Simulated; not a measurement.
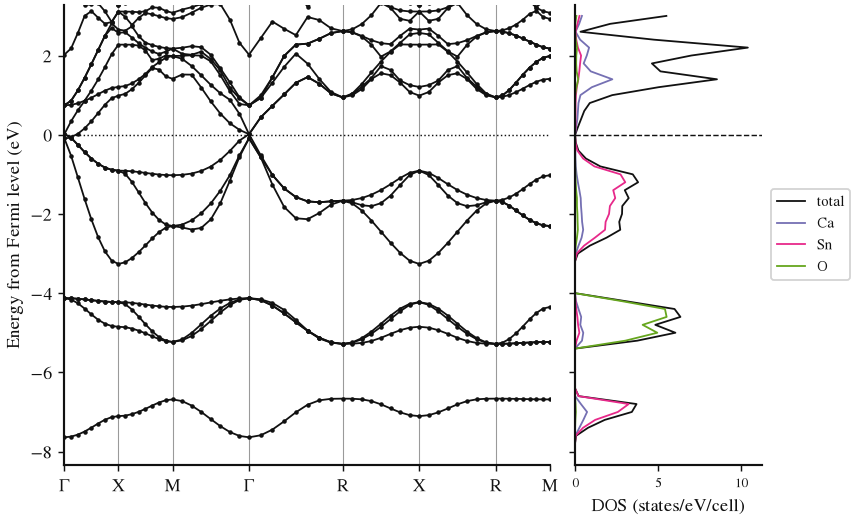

Band structure and density of states. Energies are counted from the Fermi level. The path runs straight from each named point to the next. The partial curves are projected on atomic shells; they sum to less than the total at higher energies, where shells without a projector contribute.

> What lattice type does the k path imply?

A simple cubic lattice: the path Γ–X–M–Γ–R–X–R–M runs through the special points of its Brillouin zone.

Structure: Ca$_{3}$SnO, space group Pm-3m, 5 atoms in the cell.

Method: DFT, PBE, all-electron LAPW, scalar-relativistic, no spin polarisation, 5×5×5 k mesh, Fermi-Dirac smearing of 0.02 eV.

> Does this material conduct, going by its bands?

A semimetal: bands cross the Fermi level along this path, but there are almost no states there.

> What closes the gap that the band count would allow?

The first band beyond the electron count dips to 0.06 eV below the Fermi level between Γ and X, under the top of the band before it at Γ: an overlap of 0.07 eV. The holes that balance these electrons are too few to show here, so the Fermi level is uncertain on this mesh.

> Which levels at X lie nearest to the Fermi level?

At X the nearest levels lie 0.91 eV below and 0.99 eV above the Fermi level.

> What is the density of states at the Fermi level?

The density of states at the Fermi level isn't well fixed here: it changes fast, and within 0.3 eV it runs from 0.0087 to 0.28 per eV and cell.

Timing: the run behind this (5 atoms in its input) took 17 s of wall time on 2 threads (processor not recorded). The program was a development build.
